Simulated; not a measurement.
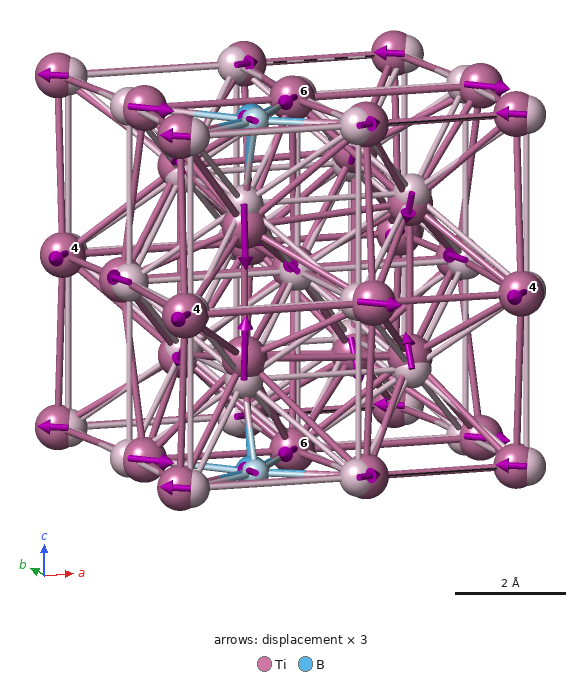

This is a relaxation of a defect cell of composition Ti₁₆B. The starting structure is drawn faded, the final one solid; purple arrows show the displacements, 3 times their true length.

A ball-and-stick model of the cell of the calculation, seen slightly off an axis.

Case: B interstitial, charge +0, atoms relaxed.

These are results of DFT PBE, scalar-relativistic, plane waves, PAW, not measurements.

Input file:
```yaml
crystal:
  lattice:
    - [6.511011052, 0.0, 0.0]
    - [0.0, 6.511011052, 0.0]
    - [0.0, 0.0, 6.511011052]
  atoms:
    - { symbol: Ti, position: [0.0, 0.0, 0.0] }
    - { symbol: Ti, position: [0.5, 0.0, 0.0] }
    - { symbol: Ti, position: [0.0, 0.5, 0.0] }
    - { symbol: Ti, position: [0.0, 0.0, 0.5] }
    - { symbol: Ti, position: [0.25, 0.25, 0.25] }
    - { symbol: Ti, position: [0.5, 0.5, 0.0] }
    - { symbol: Ti, position: [0.5, 0.0, 0.5] }
    - { symbol: Ti, position: [0.75, 0.25, 0.25] }
    - { symbol: Ti, position: [0.0, 0.5, 0.5] }
    - { symbol: Ti, position: [0.25, 0.75, 0.25] }
    - { symbol: Ti, position: [0.25, 0.25, 0.75] }
    - { symbol: Ti, position: [0.5, 0.5, 0.5] }
    - { symbol: Ti, position: [0.75, 0.75, 0.25] }
    - { symbol: Ti, position: [0.75, 0.25, 0.75] }
    - { symbol: Ti, position: [0.25, 0.75, 0.75] }
    - { symbol: Ti, position: [0.75, 0.75, 0.75] }
    - { symbol: B, position: [0.2422577427, 0.1328991118, 0.0058672962] }
basis:
  ecutwfc: 420
  xc_grid: 2
kpoints:
  mp_grid: { grid: [4, 4, 4], shift: [0.5, 0.5, 0.5] }
hamiltonian:
  xc: pbe
scf:
  occupations: { method: gaussian, width: 0.1 }
output:
  forces: true
  stress: false
  eigenvalues: true
  write_density: true
  write_potential: true
  elf: true
  volumetric_format: npy
relax:
  adjacent_minimum: "off"
  f_tol: 0.02
  max_steps: 60
```

Command:
```bash
dft run input.yaml --threads 4 --pin off --max-ram 8192MiB --backend cpu --events-out ev --progress --plain --runs-dir out
```

What happened in the run?

Answer. After 7 accepted moves (9 points after the start) the energy has fallen by 3.753 eV per cell of the calculation. The largest force component goes from 5.9 to 0.019 eV/Å. The line search rejected the trial steps at points 4, 7 of the run, counted from 0. The largest moves, 0.41 Å, are those of Ti5 and Ti11. Ti5 goes along +c. Largest moves by element: Ti 0.41 Å, B 0.37 Å. The cell stays as it was. Near-neighbour distances that change, for instance: Ti5–Ti11 3.256 → 2.447 Å, Ti6–B17 2.921 → 2.265 Å, Ti3–B17 2.864 → 2.265 Å, Ti4–Ti9 3.256 → 3.778 Å. New near contacts form: Ti5–Ti11 (3.26 → 2.45 Å). Bond angles that change, for instance: Ti5–B17–Ti11 129.7° → 160.2°, Ti6–B17–Ti11 68.4° → 82.3°, Ti5–B17–Ti6 69.0° → 82.4°.

Limits of the set-up: the periodic images lie only 6.5 Å apart, so the values are limited by the cell's size.

A run of the PBE relaxation behind this (17 atoms in its input) took 4.1 min of wall time on 4 threads of Intel Xeon Platinum 8488C (Sapphire Rapids), with a peak memory of 1.5 GiB. The host was shared, and the program was a development build.
